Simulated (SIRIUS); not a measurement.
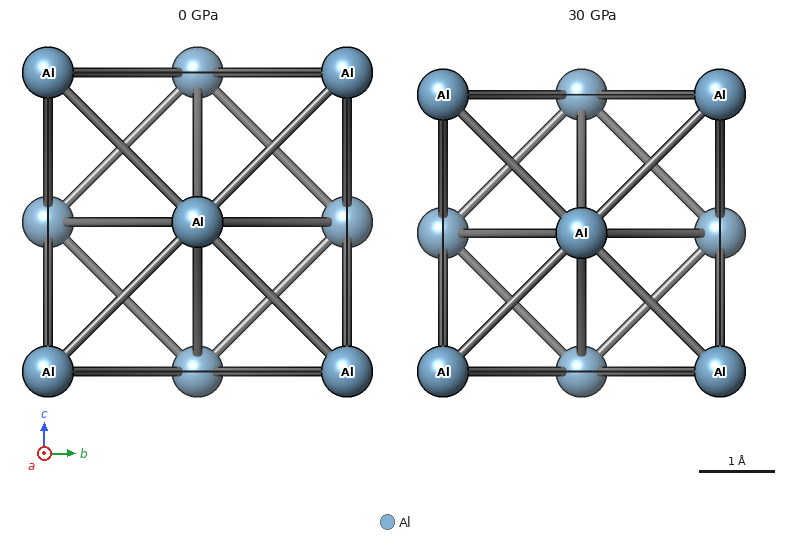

Crystalline Al (set up in Fm-3m), relaxed (cell and atoms) at several target pressures. The picture shows the first and the last member. Style: ball-and-stick. Shown: the conventional cell (4 times the calculation's cell), along the a axis. Lengths and directions refer to the drawn axes.

Computed with SIRIUS 7.12.0: PBE, dojo-sr-pbe-0.4.1-standard. Settings: plane-wave cutoff 557.3 eV; k-point mesh 11 × 11 × 11; occupations fermi-dirac; smearing width 0.05 eV; optimiser BFGS; no spin polarisation.

```json
{"pressure (GPa)": "0", "volume (Å³/atom)": "16.462", "a (Å)": "4.038"}
{"pressure (GPa)": "5", "volume (Å³/atom)": "15.574", "a (Å)": "3.964"}
{"pressure (GPa)": "10", "volume (Å³/atom)": "?", "a (Å)": "?"}
{"pressure (GPa)": "20", "volume (Å³/atom)": "13.859", "a (Å)": "3.813"}
{"pressure (GPa)": "30", "volume (Å³/atom)": "13.083", "a (Å)": "3.740"}
```

Question: One row is withheld. What does the calculation give there?

Answer: Murnaghan's form V = V₀(1 + B′P/B₀)^(−1/B′), with V₀ = 16.462 Å³ from the row at zero pressure, fits the other rows with B₀ = 81.7 GPa and B′ = 3.83 (largest miss 0.008 Å³). At 10 GPa it gives 16.462 × (1 + 3.83 × 10/81.7)^(−1/3.83) = 14.890 Å³ per atom. The calculation gives 14.885 Å³/atom (a = 3.905 Å). The estimate is 0.005 Å³/atom too high. From the first member to the last: Al–Al 2.855 → 2.645 Å.

The whole series:

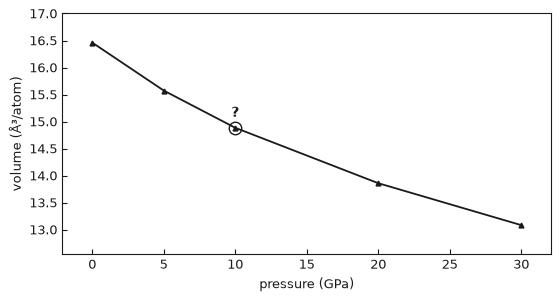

Whether another phase lies lower wasn't checked.

Run times: 5 timed runs behind this (PBE cell relaxation) needed 15 to 27 s of wall time each (median 25 s), on one thread of Intel Xeon Platinum 8488C (Sapphire Rapids). The hosts were shared with other jobs.
